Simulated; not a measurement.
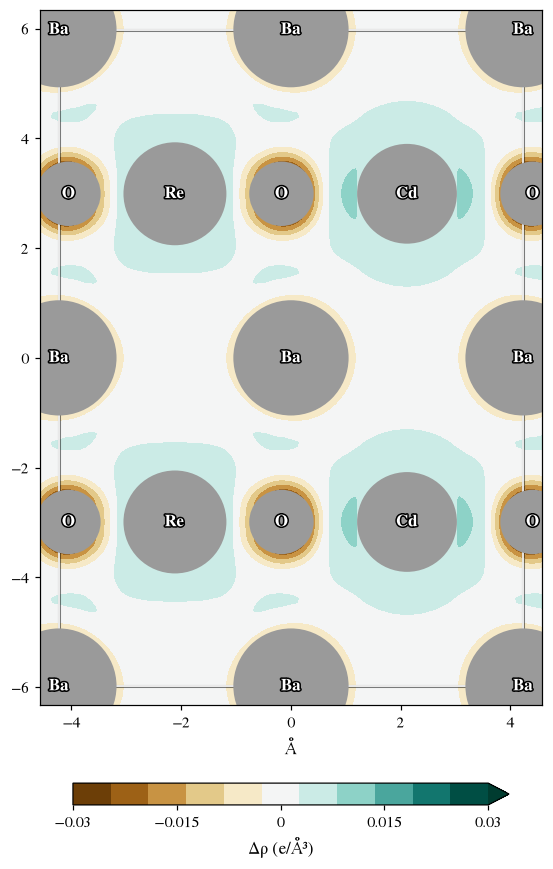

Ba2CdReO6: difference of two self-consistent densities at the same geometry, ρ(LDA) − ρ(PBE), on the (110) plane of the conventional cell. Grey discs cover the cores, where the PAW densities can't be compared. Cores are masked to 1.0 Å (Ba), 0.9 Å (Cd), 0.9 Å (Re) and 0.6 Å (O).

Space group Fm-3m; spin-polarised. Spin-orbit coupling, left out here, splits and shifts the levels of such heavy elements, by tenths of an eV up to several eV. The cell comes from a database of computed structures, not from a measurement.

Both runs: unnamed code, scalar-relativistic, plane waves and PAW, same cutoff, k-points and PAW files (made with PBE).

**What differs between the two levels of theory?**

Against PBE, and outside the masked cores, the largest gain, 0.010 e/Å³, lies 1.1 Å from a cadmium nucleus and 1.2 Å from an oxygen one, and the largest loss lies at the edge of the masked core of O.
- Bader charges are Ba +1.57, Cd +1.29, Re +2.66 and O −1.18 e with PBE and Ba +1.56, Cd +1.24, Re +2.60 and O −1.16 e with LDA.
- At this volume the pressure is −2 GPa with PBE and −12 GPa with LDA.
- The integrated |spin density| goes from 1.0 to 1.0 μB in the cell of the calculation.

Run times: 54 s (LDA) and 52 s (base cell), on 2 threads of Arm Neoverse V1, on a shared host.
